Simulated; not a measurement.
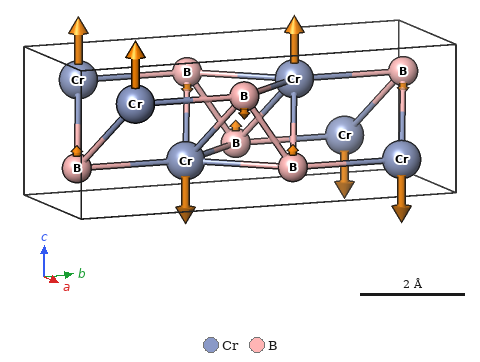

The lowest optical mode of a crystal of CrB, space group Cmcm (No. 63), at the zone centre. Displacements are drawn as orange arrows; their common scale and sign are arbitrary. Style: ball-and-stick. Shown: the conventional cell (2 times the calculation's cell), slightly off an axis. Lengths and directions refer to the drawn axes.

All numbers below come from DFT PBE, scalar-relativistic, plane waves, PAW.

Input
```yaml
crystal:
  lattice:
    - [1.4650547102, -3.9189137325, 0.0]
    - [1.4650547102, 3.9189137325, 0.0]
    - [0.0, 0.0, 2.9155513321]
  atoms:
    - { symbol: Cr, position: [0.854975639, 0.145024361, 0.75] }
    - { symbol: Cr, position: [0.145024361, 0.854975639, 0.25] }
    - { symbol: B, position: [0.5647543136, 0.4352456864, 0.75] }
    - { symbol: B, position: [0.4352456864, 0.5647543136, 0.25] }
basis:
  ecutwfc: 420
kpoints:
  mp_grid: { grid: [16, 16, 16] }
hamiltonian:
  xc: pbe
scf:
  occupations: { method: fermi_dirac, width: 0.15 }
output:
  eigenvalues: true
phonons:
  method: dfpt
  eigenvectors: true
```

Launched with:
```bash
dft run input.yaml --threads 1 --pin off --max-ram 2560MiB --backend cpu --events-out ev --progress --plain --runs-dir out
```

The frequencies depend somewhat on the k-mesh and the smearing.

Is this crystal at a minimum with respect to the drawn distortion?

Answer. Yes: this softest mode has a real frequency, and so have all others here. That speaks for this wave vector alone: the rest of the zone isn't judged here. This is the B₃g mode at 281 cm⁻¹, the lowest optical level, Raman-active by symmetry. All motion is along c; atoms of one kind move against one another, with no net shift of any sublattice; the kinetic energy is shared as Cr 99 %, B 1 %.

Limits of the set-up: an element that often carries a moment was run without spin polarisation.

The PBE phonon run behind this took 22 min (wall time) on one thread of Intel Xeon at 2.5 GHz (Skylake/Cascade Lake), with a peak memory of 1.6 GiB. The host was shared, and the program was a development build.
